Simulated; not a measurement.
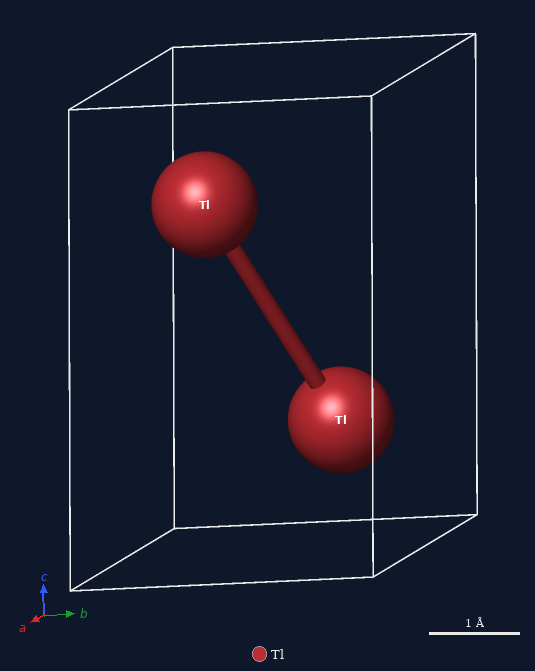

The image is a ball-and-stick drawing of a crystal, viewed slightly off an axis. Atoms at the boundary of the unit cell (the box) are drawn once for each face, edge or corner they touch.

Cell constants: a = 3.46 Å, b = 3.44 Å, c = 5.53 Å, α = 89.79°, β = 89.43°, γ = 119.57°.

Connected in the drawing: Tl–Tl up to 3.54 Å (cut-off distances).

How many atoms are there in one cell?

Answer. 2 (thallium), counting shared atoms by their share.

What is the topology of the bonding, in broad terms?

Answer. The bonds build a three-dimensional framework.

Which higher symmetry does the arrangement come close to?

Answer. Strictly the space group is P-1 (No. 2, within 0.01 Å). It is a distorted form of a primitive hexagonal structure, space group P6_3/mmc (No. 194) within 0.25 Å: hexagonal close-packed (Mg type).

The model was built from a measured structure from the Crystallography Open Database. The cell was then strained or its atoms displaced on purpose. It was the input of a calculation with the program.

Time and hardware: the run behind this (2 atoms in its input) took 7.7 s on one thread of Intel Xeon 6975P-C (Granite Rapids), with a peak memory of 0.57 GiB. The host was shared with other jobs. The program was a development build.
